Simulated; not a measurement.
# Run report: Ni3Si, geometry relaxation (part 2 of 2)

Continued. System: Ni3Si (Pm-3m, 4 atoms in the cell). Method: DFT PBE, scalar-relativistic, plane waves, PAW, no spin polarisation; cutoff 420 eV, 14×14×14 k-mesh, Fermi–Dirac smearing of 0.15 eV. The structure comes from a database or a generator, so it may or may not be a known phase.

Geometry of the input (Å; fractional positions):
```
3.5063  0.0000  0.0000
0.0000  3.5063  0.0000
0.0000  0.0000  3.5063
Si 0.0000  0.0000  0.0000
Ni 0.0000  0.5000  0.5000
Ni 0.5000  0.0000  0.5000
Ni 0.5000  0.5000  0.0000
```

```
basis re-selected at this cell: Δ(F+E_penalty+E_count) = -2.668e-5 eV, ΔP = -0.001 GPa vs the last step (what re-selecting the basis moved, of the pressure what is left beyond the Pulay correction that the steps carried, after the strain that the cell walked since its last selection, with what the two solves' SCF thresholds leave and, on support functions, any second-order correction that the steps lacked; it is no measure of the basis error at this ecutwfc). This SCF's stress stands 5.29e-4 GPa from its target on what of the cell is left free (relax.cell.stress_tol is 1.00e-2 GPa) and its largest allowed force component is 7.80e-29 eV/Å (relax.f_tol is 1.00e-3 eV/Å): within both
SCF converged after 10 iterations
Free energy (F): -18156.878899 eV
Harris-Foulkes:  -18156.878899 eV  (|F-HF|=0.00e0)
Internal energy: -18156.708706 eV  (E = F + TS)
E sigma→0 (E₀):  -18156.793802 eV
Entropy (-TS):   -0.170193 eV (-42.548 meV/atom)
Fermi energy:    17.559437 eV
--- Per-component energies (eV) ---
  E_band       = -847.462689
  E_kinetic    = 895.536778
  E_local      = -11635.474878  (includes V_loc(G=0)·N_el)
  E_nonlocal   = 1931.782733
  E_hartree    = 4961.145027
  E_xc         = -313.086529
  E_vxc        = -379.633021  (∫ρ·V_xc dr)
  E_paw        = -5403.720749  (= ΣΔE_a)
  E_vpaw       = -1581.965931  (= ΣTr[D̂ρ^β])
  E_aug_tail   = 0.001576  (compensation charges beyond the density's cutoff)
  E_ewald      = -8592.892664
  E_smearing   = -0.170193  (= −TS)
  E_closure    = -0.000000  (closes the sum)
  Σ components = -18156.878899   (vs F -18156.878899, Δ=0.00e0)
--- Forces (eV/Å), atoms counted from 1 ---
  atom   1  Si    -0.00000000    -0.00000000     0.00000000
  atom   2  Ni    -0.00000000     0.00000000     0.00000000
  atom   3  Ni     0.00000000    -0.00000000    -0.00000000
  atom   4  Ni    -0.00000000     0.00000000     0.00000000
  max |Σ_I F_I| component: 1.26e-28 eV/Å
--- Stress (GPa, compression-positive) ---
       -0.000529      -0.000000       0.000000
       -0.000000      -0.000529       0.000000
        0.000000       0.000000      -0.000529
  P = ⅓ Tr σ = -0.0005 GPa (-0.005 kbar)
--- Band table (eV; the first three rows and the last of 120) ---
  k-point 0: bands = ["-85.7301", "-85.6946", "-85.6946", "-46.1998", "-46.1998", "-46.1998", "-46.1427", "-46.1427", "-46.1427", "-45.9882", "-45.9882", "-45.9882", "5.4971", "12.5376", "13.3859", "13.3859", "13.9029", "13.9029", "13.9029", "15.9092", "15.9092", "15.9092", "16.5327", "16.5327", "16.5327", "16.8296", "16.8296", "17.1691", "17.4880", "17.4880", "17.4880", "22.2393", "23.7490", "23.7490", "27.9523"]
  k-point 1: bands = ["-85.7297", "-85.6950", "-85.6946", "-46.1989", "-46.1989", "-46.1985", "-46.1430", "-46.1430", "-46.1427", "-45.9897", "-45.9889", "-45.9889", "5.5570", "12.5516", "13.2981", "13.4287", "13.8979", "13.8979", "13.9204", "15.7691", "15.7691", "15.8900", "16.3299", "16.6170", "16.6170", "16.8307", "16.8451", "17.1443", "17.4881", "17.5974", "17.5974", "22.3920", "23.7370", "23.9352", "27.7648"]
  k-point 2: bands = ["-85.7285", "-85.6962", "-85.6946", "-46.1961", "-46.1961", "-46.1948", "-46.1439", "-46.1439", "-46.1430", "-45.9941", "-45.9907", "-45.9907", "5.7350", "12.5212", "13.0822", "13.5535", "13.8804", "13.8804", "13.9713", "15.5388", "15.5388", "15.8343", "15.9688", "16.6605", "16.6605", "16.7985", "16.8322", "17.0715", "17.4883", "17.9513", "17.9513", "22.6133", "23.7013", "24.5596", "27.1254"]
  k-point 119: bands = ["-85.7063", "-85.7063", "-85.7063", "-46.2225", "-46.2225", "-46.2225", "-46.1548", "-46.0892", "-46.0892", "-46.0892", "-45.9575", "-45.9575", "9.3011", "13.1579", "13.1579", "13.1579", "13.7018", "13.7018", "13.7018", "15.2468", "15.2468", "15.2468", "16.0022", "16.0022", "16.0022", "16.2212", "16.2212", "16.9699", "17.2530", "17.2530", "17.2530", "18.6695", "21.4349", "21.4349", "21.4349"]
--- Relaxed structure (3 steps of the walk, 3 accepted, 1 SCFs on fresh bases) ---
  F+E_penalty+E_count = -18156.87889898 eV   max|allowed force component| = 7.797e-29 eV/Å   (the final SCF, on the basis selected at the relaxed cell)
  cell:  # Å, volume = 43.1873 Å³
    - [3.5084773691525064, 6.018531076210112e-36, -7.021619588911797e-35]
    - [-2.507721281754213e-34, 3.5084773691525064, 0.0]
    - [-7.021619588911797e-35, 0.0, 3.5084773691525064]
  atoms:
    - { symbol: Si, position: [5.364018937375876e-38, -4.197624192056545e-38, -1.4527551281419353e-38] }
    - { symbol: Ni, position: [-8.940031556186456e-38, 0.49999999999999994, 0.49999999999999994] }
    - { symbol: Ni, position: [0.49999999999999994, 1.1663947420929769e-38, 0.49999999999999994] }
    - { symbol: Ni, position: [0.49999999999999994, 0.49999999999999994, -1.4527551281418074e-38] }
```

## Trajectory as extended XYZ (Å, eV, eV/Å), 4 frames, from step=1 to step=4
```
4
Lattice="3.5063 0.0000 0.0000 0.0000 3.5063 0.0000 0.0000 0.0000 3.5063" Properties=species:S:1:pos:R:3:forces:R:3 step=1 energy=-18156.87880 pressure_GPa=0.39
Si    0.0000    0.0000    0.0000    0.0000   0.0000   0.0000
Ni    0.0000    1.7532    1.7532    0.0000   0.0000   0.0000
Ni    1.7532    0.0000    1.7532    0.0000   0.0000   0.0000
Ni    1.7532    1.7532    0.0000    0.0000   0.0000   0.0000
4
Lattice="3.5074 0.0000 0.0000 0.0000 3.5074 0.0000 0.0000 0.0000 3.5074" Properties=species:S:1:pos:R:3:forces:R:3 step=2 energy=-18156.87886 pressure_GPa=0.19
Si    0.0000    0.0000    0.0000    0.0000   0.0000   0.0000
Ni    0.0000    1.7537    1.7537    0.0000   0.0000   0.0000
Ni    1.7537    0.0000    1.7537    0.0000   0.0000   0.0000
Ni    1.7537    1.7537    0.0000    0.0000   0.0000   0.0000
4
Lattice="3.5085 0.0000 0.0000 0.0000 3.5085 0.0000 0.0000 0.0000 3.5085" Properties=species:S:1:pos:R:3:forces:R:3 step=3 energy=-18156.87887 pressure_GPa=0.00
Si    0.0000    0.0000    0.0000    0.0000   0.0000   0.0000
Ni    0.0000    1.7542    1.7542    0.0000   0.0000   0.0000
Ni    1.7542    0.0000    1.7542    0.0000   0.0000   0.0000
Ni    1.7542    1.7542    0.0000    0.0000   0.0000   0.0000
4
Lattice="3.5085 0.0000 0.0000 0.0000 3.5085 0.0000 0.0000 0.0000 3.5085" Properties=species:S:1:pos:R:3:forces:R:3 step=4 energy=-18156.87890 pressure_GPa=-0.00
Si    0.0000    0.0000    0.0000    0.0000   0.0000   0.0000
Ni    0.0000    1.7542    1.7542    0.0000   0.0000   0.0000
Ni    1.7542    0.0000    1.7542    0.0000   0.0000   0.0000
Ni    1.7542    1.7542    0.0000    0.0000   0.0000   0.0000
```

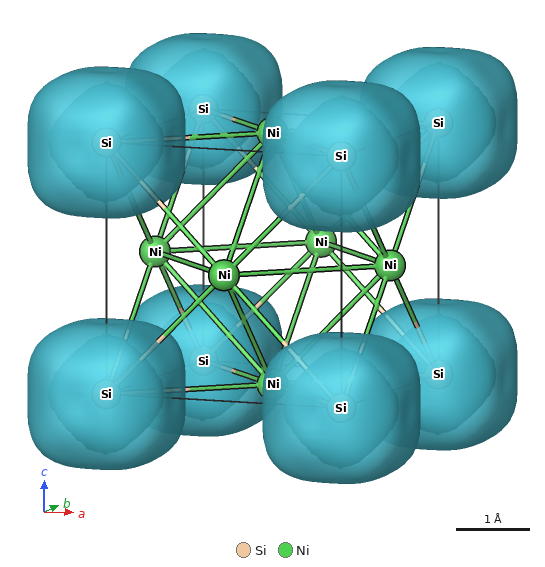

**Figure 1.** Isosurface of the electron localisation function at 0.55 (cyan), seen slightly off an axis. Core shells and regions of very low density are left out. Sticks mark near contacts. The outline is the cell set on symmetry axes. Along the contacts the grid gives the following. Si–Ni (2.48 Å): the ELF is about 0.40 at the midpoint. Ni–Ni (2.48 Å): the ELF is about 0.25 at the midpoint; no shared electron pair. The plotted fields are those of the smooth pseudo-waves, so they aren't physical inside the PAW spheres.

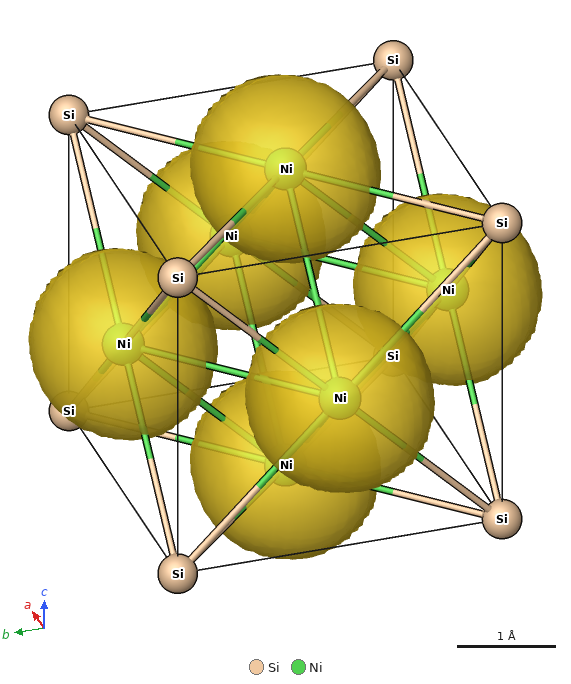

**Figure 2.** Isosurface of the valence charge density (pseudo) at 0.5 e/Å³ (yellow), seen at an oblique angle. Sticks mark near contacts. The outline is the cell set on symmetry axes. At this value the density breaks into separate islands; it holds about 80 % of the electrons treated as valence (semicore included). It is pinched off along the Si–Ni (2.48 Å) and Ni–Ni (2.48 Å) contacts. On the grid the lowest density along these lines, outside the cores, is 0.36 e/Å³ (Si–Ni, 2.48 Å) and 0.34 e/Å³ (Ni–Ni, 2.48 Å).

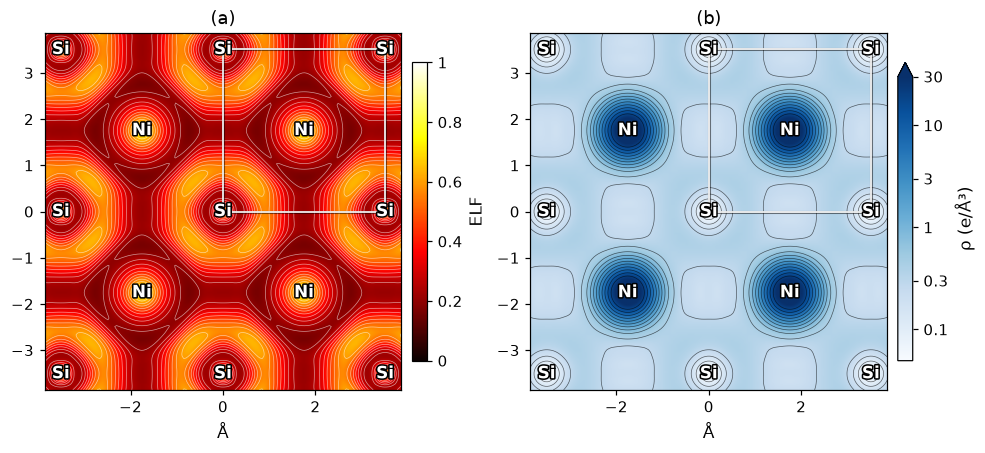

**Figure 3.** (a) ELF; (b) valence pseudo-density on the (010) plane of the conventional cell. The section cuts through Si and Ni sites. Si–Ni (2.48 Å): ρ at the midpoint is about 0.36 e/Å³; the ELF is about 0.40 at the midpoint. Away from the nuclei the density in this plane falls to 0.19 e/Å³ at its lowest. The strong features right at Ni lie inside the PAW spheres (semicore, d or f shells) and say nothing about bonding.

## Key numbers

| quantity | value |
| --- | --- |
| outcome | converged |
| space group (tolerance 0.01 Å) | Pm-3m (221) |
| electrons treated | 58 |
| free energy | −18156.8789 eV |
| Fermi energy | 17.559 eV |
| gap on the k-point mesh | none (metallic) |
| pressure | 0.00 GPa |
| final volume | 43.19 Å³ |
| largest force (length of the vector) at the end | under 0.001 eV/Å |
| final cell | a = 3.508 Å, b = 3.508 Å, c = 3.508 Å, α = 90.00°, β = 90.00°, γ = 90.00° |
| hardware | 1 thread of Intel Xeon @ 2.50GHz (Skylake/Cascade Lake), 189 GiB of memory available, shared host |
| wall time | 92 s |
| peak memory | 0.46 GiB |

## Remarks

The run has no spin polarisation, so a magnetic state may lie lower.
